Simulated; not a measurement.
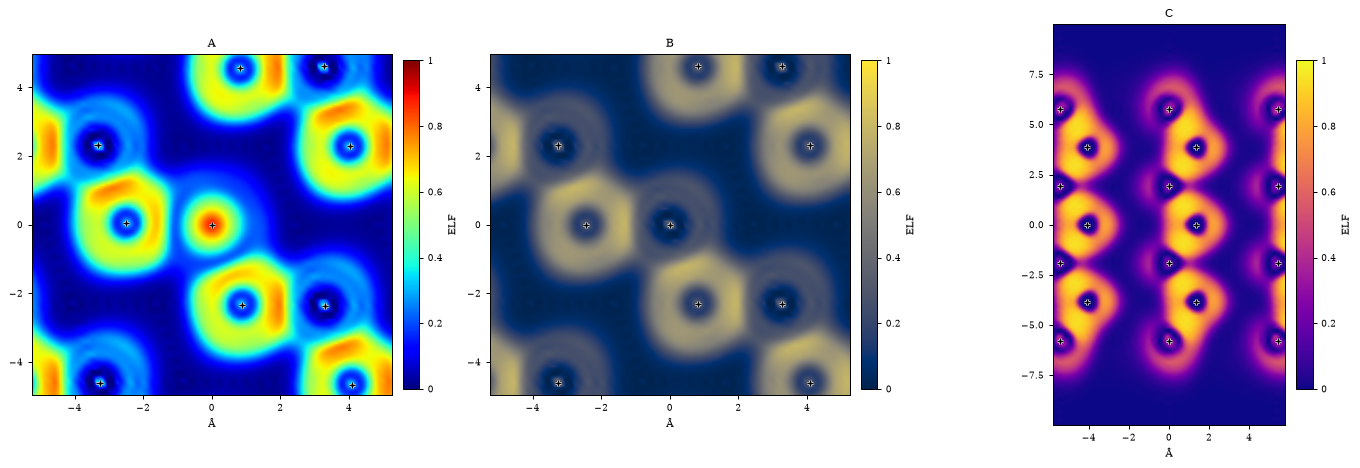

The ELF of 3 systems, each on a plane through atoms (crosses mark nuclei in the plane).

Level of theory: DFT PBEsol, scalar-relativistic, plane waves, PAW.

System 1: Ga15AgAs16 (cell with a defect), the (001) plane of the calculation cell. 

System 2: GaAs, the (100) plane of the calculation cell. Space group F-43m; a cell that goes back to a database of computed crystals (as listed there, or changed since), not necessarily the ambient phase.

```
Ga As
1.0
    -5.65795   -5.65795    5.65795
     5.65795   -5.65795   -5.65795
     5.65795    5.65795    5.65795
Ga As
16 16
Direct
  0.25000 0.00000 0.75000
  0.00000 0.00000 0.00000
  0.50000 0.75000 0.75000
  0.25000 0.75000 0.00000
  0.00000 0.75000 0.25000
  0.75000 0.00000 0.25000
  0.50000 0.00000 0.50000
  0.00000 0.25000 0.75000
  0.75000 0.50000 0.75000
  0.50000 0.50000 0.00000
  0.25000 0.50000 0.25000
  0.00000 0.50000 0.50000
  0.75000 0.75000 0.50000
  0.75000 0.25000 0.00000
  0.50000 0.25000 0.25000
  0.25000 0.25000 0.50000
  0.25000 0.75000 0.75000
  0.00000 0.75000 0.00000
  0.50000 0.50000 0.75000
  0.25000 0.50000 0.00000
  0.00000 0.50000 0.25000
  0.75000 0.75000 0.25000
  0.50000 0.75000 0.50000
  0.00000 0.00000 0.75000
  0.75000 0.25000 0.75000
  0.50000 0.25000 0.00000
  0.25000 0.25000 0.25000
  0.00000 0.25000 0.50000
  0.75000 0.50000 0.50000
  0.75000 0.00000 0.00000
  0.50000 0.00000 0.25000
  0.25000 0.00000 0.50000
```

System 3: Al4Ga3P7 (slab), the (100) plane of the calculation cell, a cut from vacuum to vacuum. Not relaxed (largest force 1.9 eV/Å).

```cif
data_structure
_symmetry_space_group_name_H-M 'P 1'
_symmetry_Int_Tables_number 1
_cell_length_a 3.8591
_cell_length_b 5.4523
_cell_length_c 26.5772
_cell_angle_alpha 90.000
_cell_angle_beta 90.000
_cell_angle_gamma 90.000
_cell_volume 559.21
loop_
_atom_site_label
_atom_site_type_symbol
_atom_site_fract_x
_atom_site_fract_y
_atom_site_fract_z
_atom_site_occupancy
Al1 Al 0.50000 0.50000 0.28220 1
P1 P 0.00000 0.24968 0.28220 1
Ga1 Ga 0.00000 0.00000 0.35480 1
P2 P 0.50000 0.75032 0.35480 1
Al2 Al 0.50000 0.50000 0.42740 1
P3 P 0.00000 0.24968 0.42740 1
Ga2 Ga 0.00000 0.00000 0.50000 1
P4 P 0.50000 0.75032 0.50000 1
Al3 Al 0.50000 0.50000 0.57260 1
P5 P 0.00000 0.24968 0.57260 1
Ga3 Ga 0.00000 0.00000 0.64520 1
P6 P 0.50000 0.75032 0.64520 1
Al4 Al 0.50000 0.50000 0.71780 1
P7 P 0.00000 0.24968 0.71780 1
```

> Match each panel to its system.

Panel A is system 1, Ga15AgAs16: the plane holds Ag, Ga and As. Ga–As (2.42 Å): the ELF peaks at about 0.80 between the atoms. Panel B is system 2, GaAs: the plane holds Ga and As. Ga–As (2.45 Å): the ELF peaks at about 0.80 between the atoms: a covalent bond. Panel C is system 3, Al4Ga3P7: the plane holds Al and P. Al–P (2.36 Å): the ELF peaks at about 0.95 between the atoms: a covalent bond.

Wall-clock times: PBEsol single point (2 runs, 14 to 32 atoms), 36 to 59 s each on 1 to 4 threads; PBEsol relaxation (32 atoms), 11 min on 4 threads. They ran on Intel Xeon at 2.7 GHz. Launch command of the longest: `dft run input.yaml --threads 4 --pin off --max-ram 8192MiB --backend cpu --events-out ev --progress --plain --runs-dir out`. The times give a sense of scale, and aren't a controlled comparison. The hosts were shared with other jobs. The program was a development build.
